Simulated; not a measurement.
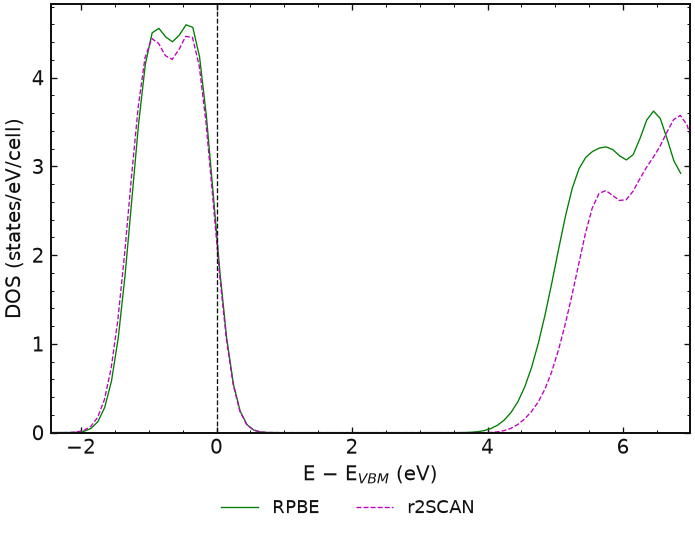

Total densities of states of CsCl-type CsI, space group Pm-3m (No. 221), 2 atoms in the cell (cubic a = 4.567 Å), by two methods on the same cell. The DOS curves are built from the levels of the k mesh with Gaussians 0.55 eV wide, which also blur the band edges; ripples of that width can come from the mesh. Each is counted from its own valence-band top.

Question: How do the methods compare?

Answer: RPBE gives a gap of 4.17 eV and r2SCAN gives a gap of 4.62 eV.

Settings. RPBE: built-in PAW, no spin polarisation, no spin-orbit coupling, 6×6×6 k mesh, 420 eV cutoff, Fermi-Dirac smearing of 0.05 eV. r2SCAN: built-in PAW, no spin polarisation, no spin-orbit coupling, 6×6×6 k mesh, 500 eV cutoff, Fermi-Dirac smearing of 0.05 eV.

Gaps are the smallest over all k points computed. Spin-orbit coupling is left out, which matters for Cs and I. The PAW data sets were made with another functional. LDA, GGA and most meta-GGA functionals understate gaps.

Wall time of the runs with 2 atoms in the input: RPBE band structure, 5.5 s; r2SCAN band structure, 14 s. They ran on 2 threads of Intel Xeon at 2.5 GHz (Skylake/Cascade Lake). This isn't a like-for-like benchmark. The hosts were shared, so the times are rough. The program was a development build.
